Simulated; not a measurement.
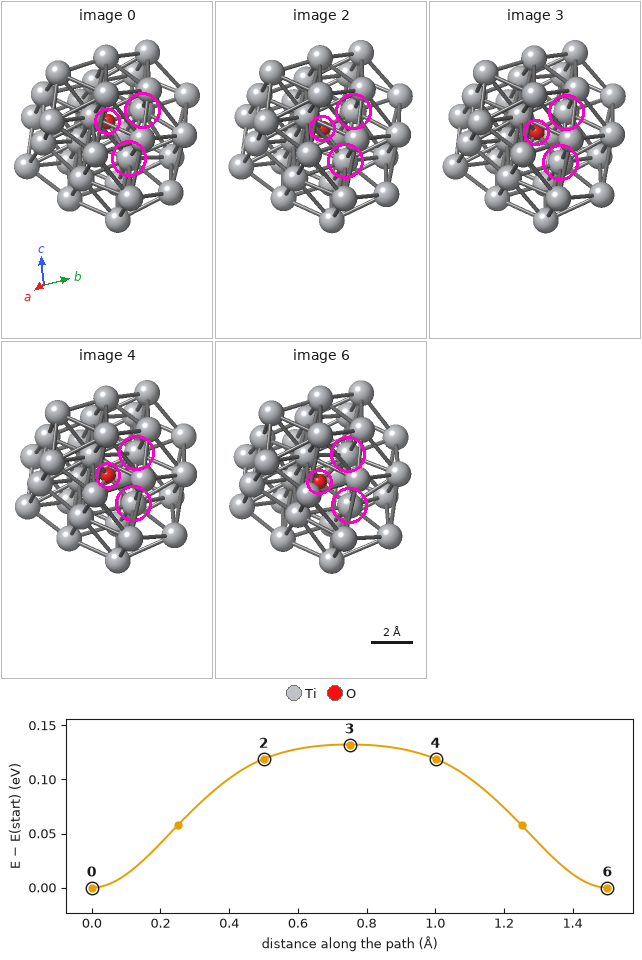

A nudged-elastic-band calculation for a defect cell of composition Ti$_{18}$O (19 atoms in the cell). Images are numbered from 0 (start) to 6 (end). A ball-and-stick model of the atoms within 4.8 Å of the middle of the path, seen slightly off an axis. The atoms that move most are ringed. Bonds to atoms that aren't drawn are left out.

Level of theory: DFT PBE, scalar-relativistic, plane waves, PAW.

The input:
```yaml
crystal:
  lattice:
    - [2.2897681504, -3.9659947741, 5.6643452958]
    - [2.2897681504, 3.9659947741, 5.6643452958]
    - [-4.5795363009, 0.0, 5.6643452958]
  atoms:
    - { symbol: Ti, position: [0.3332822304, 0.3314423707, 0.3397076593] }
    - { symbol: Ti, position: [0.498703953, 0.4982486629, 0.5033189113] }
    - { symbol: Ti, position: [0.6689151866, 0.6670469643, 0.6635891226] }
    - { symbol: Ti, position: [0.8347327752, 0.8337804297, 0.8272033515] }
    - { symbol: Ti, position: [1.0090752897, -0.0192305879, -0.0074711455] }
    - { symbol: Ti, position: [0.1850873326, 0.158476414, 0.1741810192] }
    - { symbol: Ti, position: [0.7036249016, 0.4631708795, 0.0833529616] }
    - { symbol: Ti, position: [0.9126243944, 0.5911109719, 0.250273585] }
    - { symbol: Ti, position: [0.0833844363, 0.7370462803, 0.4295354735] }
    - { symbol: Ti, position: [0.2476573708, 0.9190263438, 0.5832695905] }
    - { symbol: Ti, position: [0.4296554591, 0.0829530357, 0.7373740452] }
    - { symbol: Ti, position: [0.5756482476, 0.2536491341, 0.9166470384] }
    - { symbol: Ti, position: [0.071180792, 0.4070977864, 0.7719859326] }
    - { symbol: Ti, position: [0.2542294465, 0.5822399367, 0.9151250435] }
    - { symbol: Ti, position: [0.3914372564, 0.7751687724, 0.0839630324] }
    - { symbol: Ti, position: [0.5841401086, 0.9123661228, 0.252245456] }
    - { symbol: Ti, position: [0.7593836472, 0.095498466, 0.3945395347] }
    - { symbol: Ti, position: [0.9152256833, 0.2513531212, 0.5832786057] }
    - { symbol: O, position: [0.9441229932, 0.2220257766, 0.0833747306] }
basis:
  ecutwfc: 420
  xc_grid: 2
kpoints:
  mp_grid: { grid: [4, 4, 4], shift: [0.5, 0.5, 0.5] }
hamiltonian:
  xc: pbe
scf:
  occupations: { method: gaussian, width: 0.1 }
output:
  forces: true
neb:
  images: 5
  f_tol: 0.05
  max_iterations: 70
  order_check: false
  final_atoms:
    - { symbol: Ti, position: [0.3397076593, 0.3314423707, 0.3332822304] }
    - { symbol: Ti, position: [0.5033189113, 0.4982486629, 0.498703953] }
    - { symbol: Ti, position: [0.6635891226, 0.6670469643, 0.6689151866] }
    - { symbol: Ti, position: [0.8272033515, 0.8337804297, 0.8347327752] }
    - { symbol: Ti, position: [0.9925288545, -0.0192305879, 0.0090752897] }
    - { symbol: Ti, position: [0.1741810192, 0.158476414, 0.1850873326] }
    - { symbol: Ti, position: [0.7719859326, 0.4070977864, 0.071180792] }
    - { symbol: Ti, position: [0.9151250435, 0.5822399367, 0.2542294465] }
    - { symbol: Ti, position: [0.0839630324, 0.7751687724, 0.3914372564] }
    - { symbol: Ti, position: [0.252245456, 0.9123661228, 0.5841401086] }
    - { symbol: Ti, position: [0.3945395347, 0.095498466, 0.7593836472] }
    - { symbol: Ti, position: [0.5832786057, 0.2513531212, 0.9152256833] }
    - { symbol: Ti, position: [0.0833529616, 0.4631708795, 0.7036249016] }
    - { symbol: Ti, position: [0.250273585, 0.5911109719, 0.9126243944] }
    - { symbol: Ti, position: [0.4295354735, 0.7370462803, 0.0833844363] }
    - { symbol: Ti, position: [0.5832695905, 0.9190263438, 0.2476573708] }
    - { symbol: Ti, position: [0.7373740452, 0.0829530357, 0.4296554591] }
    - { symbol: Ti, position: [0.9166470384, 0.2536491341, 0.5756482476] }
    - { symbol: O, position: [1.0833747306, 0.2220257766, -0.0558770068] }
```

Run as
```bash
dft run input.yaml --threads 4 --pin off --max-ram 10240MiB --backend cpu --events-out ev --progress --plain --runs-dir out
```

> Describe the mechanism and the energy profile.

The O atom travels furthest, 1.10 Å from end to end, along [1 0 −1], on a path that bends up to 0.11 Å away from the straight line. At the highest image its nearest neighbour (Ti) is 1.90 Å away, against 1.91 Å at the start, and the surrounding atoms stand up to 0.12 Å off the mean of their end positions. The two ends have the same energy, and the highest point, image 3, lies 0.132 eV above the start. The band converged in 5 iterations, with a climbing image at the top.

Limits of the set-up: the periodic images lie only 7.3 Å apart, so the values are limited by the cell's size.

Cost: 13 min on 4 threads of Intel(R) Xeon(R) 6975P-C (Granite Rapids), with other jobs on the host, peak memory 5.3 GiB.
